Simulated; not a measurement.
# W: 7 runs along one coordinate

System: W (Cmme, 2 atoms in the cell).
Method: DFT PBE, scalar-relativistic, plane waves, PAW, no spin polarisation.

The 7 runs differ only in the geometry, by a shift of atoms along one path in a fixed cell. The shift s is measured from run 4: W1 moves along the Cartesian direction (0.71, 0.71, 0.00), and W2 with it in fixed proportion. The structure derives from an entry of the Crystallography Open Database.

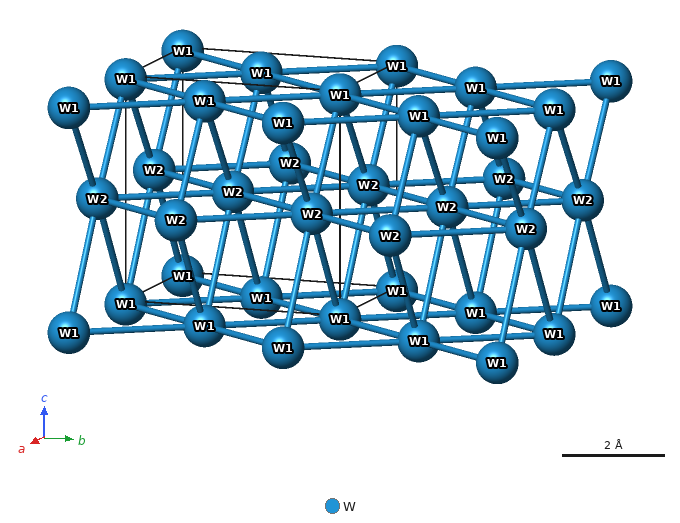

Figure 1. The structure of run 4 (ball-and-stick view of the cell 2 times as large as that of the calculation, set on its symmetry axes, repeated 2 × 2 × 1, seen slightly off an axis; atoms are numbered from 1 in the order of the input). An atom can appear more than once, as a periodic image.

**Input of run 4**
```yaml
crystal:
  lattice:
    - [-1.5917793224, 1.5917793224, 1.5917793224]
    - [1.5917793224, -1.5917793224, 1.5917793224]
    - [3.1835586449, 3.1835586449, 0.0]
  atoms:
    - { symbol: W, position: [0.0, 0.0, 0.0166584048] }
    - { symbol: W, position: [0.5, 0.5, 0.4833415952] }
basis:
  ecutwfc: 420
kpoints:
  mp_grid: { grid: [22, 22, 14] }
hamiltonian:
  xc: pbe
scf:
  occupations: { method: gaussian, width: 0.15 }
output:
  forces: true
  stress: true
  eigenvalues: true
```

Command:
```bash
dft run input.yaml --threads 2 --pin off --max-ram 5120MiB --backend cpu --events-out ev --progress --plain --runs-dir out
```

Lattice vectors (Å) and fractional positions of run 4:
```
  -1.591779    1.591779    1.591779
   1.591779   -1.591779    1.591779
   3.183559    3.183559    0.000000
W   0.000000 -0.000000  0.016658
W   0.500000  0.500000  0.483342
```

Run 3 differs from it as follows:
```diff
-    - { symbol: W, position: [0.0, 0.0, 0.0166584048] }
-    - { symbol: W, position: [0.5, 0.5, 0.4833415952] }
+    - { symbol: W, position: [0.0, 0.0, 0.0111056032] }
+    - { symbol: W, position: [0.5, 0.5, 0.4888943968] }
```

**Results, with one run withheld**

```tsv
run	shift s of W1 (Å)	free energy per atom, from the lowest run given (meV)	pressure (GPa)	force along the path (eV/Å)
1	−0.2750	595.57	23.62	12.026
2	−0.0500	0.00	0.46	−1.574
3	−0.0250	?	?	?
4	0.0000	77.88	3.41	−4.634
5	0.0500	230.87	9.29	−7.573
6	0.0750	334.29	13.33	−8.974
7	0.1000	455.45	18.11	−10.427
```

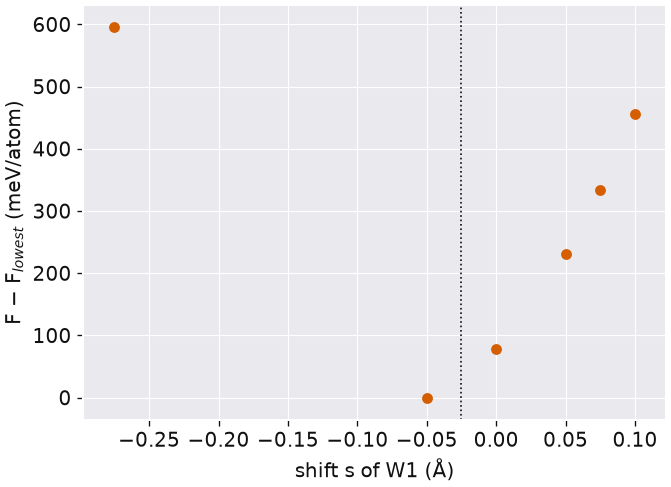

Figure 2. Free energy per atom of the runs given; the dotted line marks run 3.

Estimate the energy of run 3 from the others.

A cubic polynomial in the coordinate, fitted to the 6 runs given, misses them by at most 0.40 meV per atom. With x = s + 0.0167, it reads F = 43.796 + 1817.3 x + 14865 x² − 1706.7 x³ (meV per atom). At run 3 it gives 29.74 meV per atom, and the run itself gives 29.38. The slope of the fit gives a force −dF/ds of −3.140 eV/Å along the path (summed over the atoms that move), and the printed forces give −3.121 eV/Å. The fit has its minimum at s = −0.0772 Å.

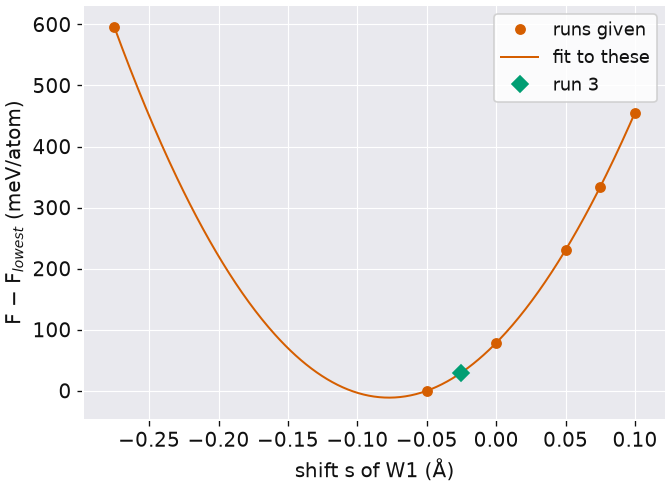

Figure 3. The fit and the withheld run.

**Output, shortened to warnings, some set-up lines, iterations and results (run 3)**
```
Basis set: ecut = 420 eV, 633 PW (Γ), exchange–correlation on 40×40×64 points (8 copies of the dense FFT grid, shifted against one another)
Symmetry: 8 space group operations
k-points: 1064 of 6776
Initial density: superposition of atomic densities (neutral atoms: chi_scale 0, normalization atom), corrected by the library's trained network
[...]
SCF iter   1: F=—  HF=-20769.570555 eV  |F-HF|=—  |Δ(HF+E_count)|=         —  Δρ=1.96e-3  dr2=8.27e-4  ethr=1.77e-3  ⟨swp⟩=5.0  Hψ=78494  notcnv=0
SCF iter   2: F=—  HF=-20769.571316 eV  |F-HF|=—  |Δ(HF+E_count)|=   7.60e-4  Δρ=1.18e-3  dr2=3.84e-4  ethr=2.95e-6  ⟨swp⟩=2.6  Hψ=42357  notcnv=0
SCF iter   3: F=—  HF=-20769.571333 eV  |F-HF|=—  |Δ(HF+E_count)|=   1.76e-5  Δρ=4.06e-4  dr2=1.14e-4  ethr=1.37e-6  ⟨swp⟩=2.0  Hψ=31464  notcnv=0
SCF iter   4: F=—  HF=-20769.571303 eV  |F-HF|=—  |Δ(HF+E_count)|=   2.98e-5  Δρ=1.56e-4  dr2=6.90e-6  ethr=4.07e-7  ⟨swp⟩=2.0  Hψ=25462  notcnv=0
SCF iter   5: F=—  HF=-20769.571300 eV  |F-HF|=—  |Δ(HF+E_count)|=   3.90e-6  Δρ=3.14e-5  dr2=6.96e-7  ethr=2.46e-8  ⟨swp⟩=2.1  Hψ=31341  notcnv=0
SCF iter   6: F=-20769.571299 eV  HF=-20769.571299 eV  |F-HF|=7.44e-9  |Δ(HF+E_count)|=   2.13e-7  Δρ=6.30e-6  dr2=9.36e-9  ethr=3.57e-10  ⟨swp⟩=3.3  Hψ=77247  notcnv=0
SCF 1 converged in 6 iterations: F = -20769.571299 eV  dr2 = 9.36e-9
SCF converged after 6 iterations
Free energy (F): -20769.571299 eV
Harris-Foulkes:  -20769.571299 eV  (|F-HF|=7.44e-9)
Internal energy: -20769.559397 eV  (E = F + TS)
E sigma→0 (E₀):  -20769.565348 eV
Entropy (-TS):   -0.011903 eV (-5.951 meV/atom)
Fermi energy:    22.178156 eV
--- Per-component energies (eV) ---
  E_band       = -174.903772
  E_kinetic    = 899.438703
  E_local      = -1231.205501  (includes V_loc(G=0)·N_el)
  E_nonlocal   = 0.672443
  E_hartree    = 441.705721
  E_xc         = -533.763904
  E_vxc        = -477.422980  (∫ρ·V_xc dr)
  E_paw        = -17124.842134  (= ΣΔE_a)
  E_vpaw       = -249.794380  (= ΣTr[D̂ρ^β])
  E_aug_tail   = -0.000122  (compensation charges beyond the density's cutoff)
  E_ewald      = -3221.564602
  E_smearing   = -0.011903  (= −TS)
  E_closure    = 0.000000  (closes the sum)
  Σ components = -20769.571299   (vs F -20769.571299, Δ=0.00e0)
--- Forces (eV/Å), atoms counted from 1 ---
  atom   1  W     -1.10347518    -1.10347518     0.00000000
  atom   2  W      1.10347518     1.10347518     0.00000000
  max |Σ_I F_I| component: 0.00e0 eV/Å
--- Stress (GPa, compression-positive) ---
        1.875944       0.177919       0.000000
        0.177919       1.875944      -0.000000
        0.000000      -0.000000       0.961970
  P = ⅓ Tr σ = 1.5713 GPa (15.713 kbar)
```

Notes: Spin–orbit coupling is left out, which matters for W.

Timing: 7 timed runs behind this (PBE single point; inputs of 2 atoms) took 9.5 to 10 s of wall time each (median 9.8 s), on 2 threads of AMD EPYC 7R43 (Zen 3). The hosts were shared, and the program was a development build.
